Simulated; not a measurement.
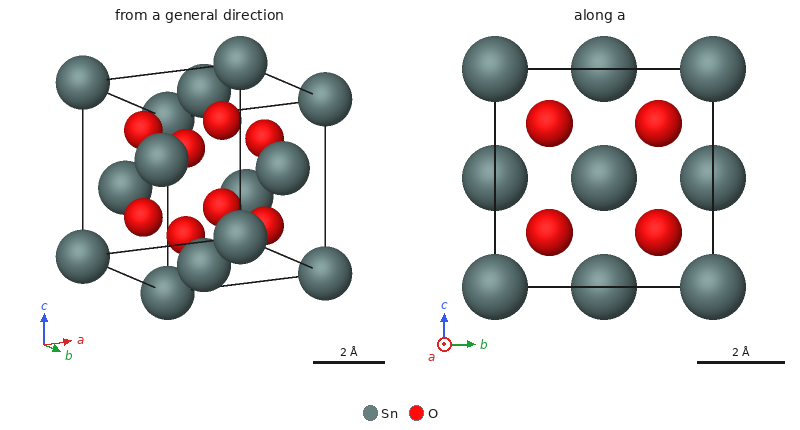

Structure drawing (spheres-only), viewed from a general direction and along the a axis. The frame is the conventional unit cell; atoms at its boundary are shown with their periodic copies.

What is the chemical formula?

Answer. SnO₂. The cell holds 4 Sn, 8 O, counting shared atoms by their share.

To which lattice type does it belong?

Answer. Face-centred cubic.

Which known structure type is this?

Answer. Fluorite (CaF₂ type).

Its origin is a structure listed in the Materials Project. A relaxation with DFT r2SCAN, scalar-relativistic, plane waves, PAW gave the geometry drawn.

Time and hardware: the r2SCAN cell relaxation behind this took 4.1 s (wall time) on one thread of Intel Xeon 6975P-C (Granite Rapids). Shared host; development build.
